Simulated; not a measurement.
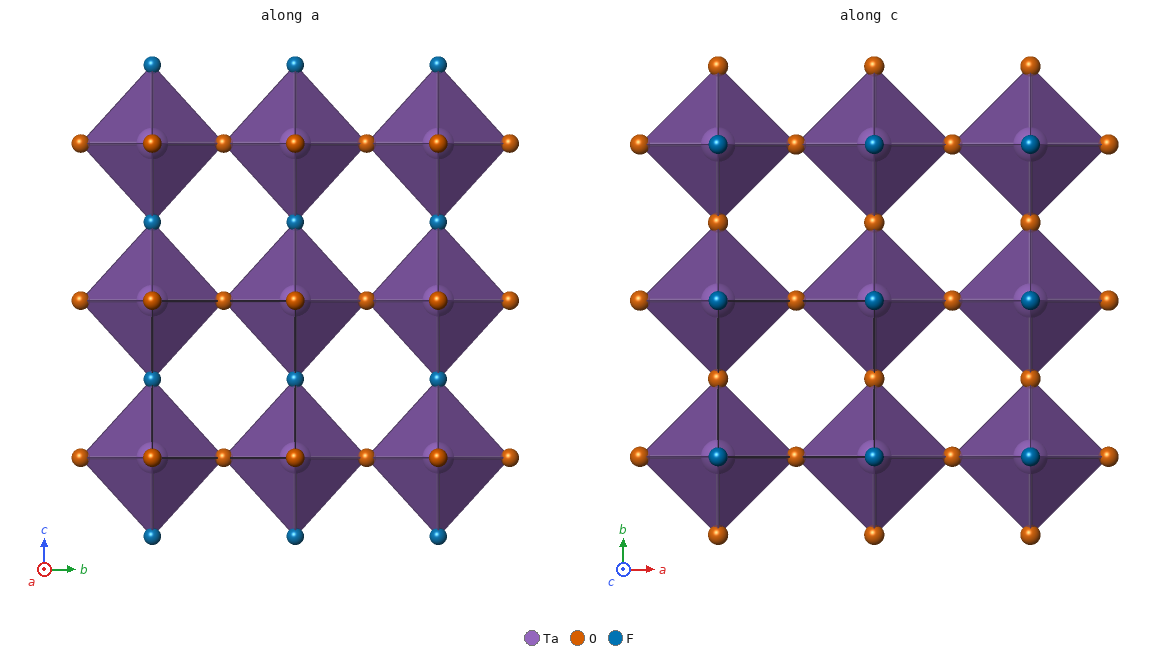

A polyhedral rendering, viewed along the a axis and along the c axis. A block of 2×2×2 cells is shown, with one simulation cell in solid outline. Some neighbours outside the box are added.

The run was set up as follows:
```yaml
crystal:
  lattice:
    - [3.88904, 0.0, 0.0]
    - [0.0, 3.88904, 0.0]
    - [0.0, 0.0, 4.27345984]
  atoms:
    - { symbol: Ta, position: [0.0, 0.0, 0.0] }
    - { symbol: O, position: [0.0, 0.5, 0.0] }
    - { symbol: O, position: [0.5, 0.0, 0.0] }
    - { symbol: F, position: [0.0, 0.0, 0.5] }
basis:
  ecutwfc: 420
kpoints:
  mp_grid: { grid: [8, 8, 8] }
hamiltonian:
  xc: pbe
scf:
  occupations: { method: gaussian, width: 0.05 }
output:
  forces: true
  stress: true
  eigenvalues: true
```

The numbers come from DFT PBE, scalar-relativistic, plane waves, PAW, using a 420 eV plane-wave basis, k-mesh 8×8×8, Gaussian smearing of 0.05 eV, no spin polarisation.

Classify it as metallic or gapped, with the value.

A semiconductor at this level, with a gap of 1.60 eV on the k-mesh (the true edges may lie between mesh points, so the gap can be somewhat smaller).

Under what pressure is the structure?

The computed pressure is -4.7 GPa (stretched: it would shrink). The stress isn't hydrostatic: its largest component is 10.6 GPa in size.

Starting structure: a structure listed in the Materials Project. The cell was then strained or its atoms displaced on purpose. A calculation with the program used it as input.

At this level of theory the cell isn't at rest (stretched, at -5 GPa), so its distances can differ from those at equilibrium, the more so the softer the solid.

Run time: the PBE single point behind this (4 atoms in its input) took 5.2 s (wall time) on one thread (processor not recorded). The program was a development build.
